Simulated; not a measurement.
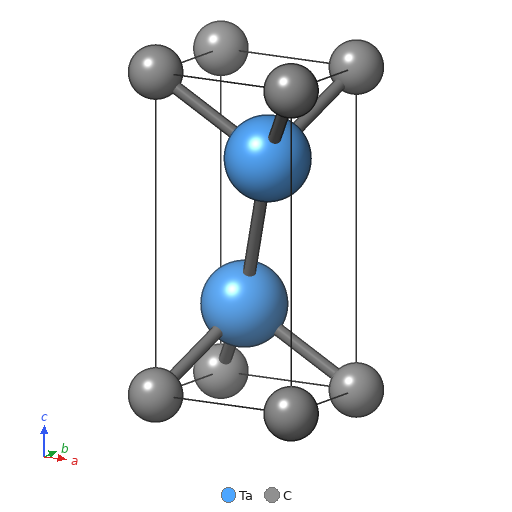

System: Ta₂C, space group P-3m1 (No. 164). The picture shows the cell.

Starting cell:
```xyz
3
Lattice="3.0771 0.0000 0.0000 -1.5386 2.6649 0.0000 0.0000 0.0000 4.8882" Properties=species:S:1:pos:R:3 pbc="T T T"
Ta    0.0000    1.7766    1.2371
Ta    1.5386    0.8883    3.6511
C     0.0000    0.0000    0.0000
```

Input of one of the runs behind the figure:
```
crystal:
  lattice:
    - [3.0771279745, 0.0, 0.0]
    - [-1.5385639872, 2.6648709966, 0.0]
    - [0.0, 0.0, 4.8881533011]
  atoms:
    - { symbol: Ta, position: [0.3333333333, 0.6666666667, 0.2530795645] }
    - { symbol: Ta, position: [0.6666666667, 0.3333333333, 0.7469204355] }
    - { symbol: C, position: [0.0, 0.0, 0.0] }
basis:
  ecutwfc: 420
kpoints:
  mp_grid: { grid: [18, 18, 10] }
hamiltonian:
  xc: lda
scf:
  occupations: { method: fermi_dirac, width: 0.15 }
output:
  eigenvalues: true
phonons:
  method: dfpt
  eigenvectors: true
```

Command:
```bash
dft run input.yaml --threads 1 --pin off --max-ram 3072MiB --backend cpu --events-out ev --progress --plain --runs-dir out
```

Calculation: mode Grüneisen parameters, minus d ln(frequency) over d ln(volume), from cells at 0.98 and 1.02 times the rest volume with shape and atoms relaxed, modes matched by rank; plane waves with PAW datasets, Γ-centred k mesh. Level: LDA, no spin polarisation.

wave cutoff 420 eV; k mesh 18×18×10; occupations Fermi–Dirac; smearing width 0.15 eV; phonon method linear response; q mesh 1×1×1.

What does the calculation give for the mode Grüneisen parameters against frequency?

They run from 1.14 to 1.58; none is negative, so every mode shown stiffens under compression.

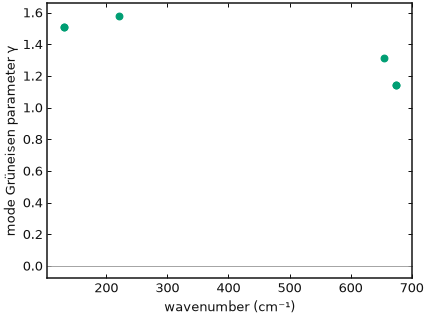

Keep in mind: metal sensitive to the k mesh.

Wall-clock times: LDA cell relaxation (3 atoms), 66 s; LDA fixed-volume relaxation (2 runs, 3 atoms), 94 to 97 s each; LDA phonon run (3 runs), 4.6 to 5.4 min each. They ran on one thread of Arm Neoverse V1 or Arm Neoverse V2. The times give a sense of scale, and aren't a controlled comparison. The hosts were shared with other jobs. The program was a development build.
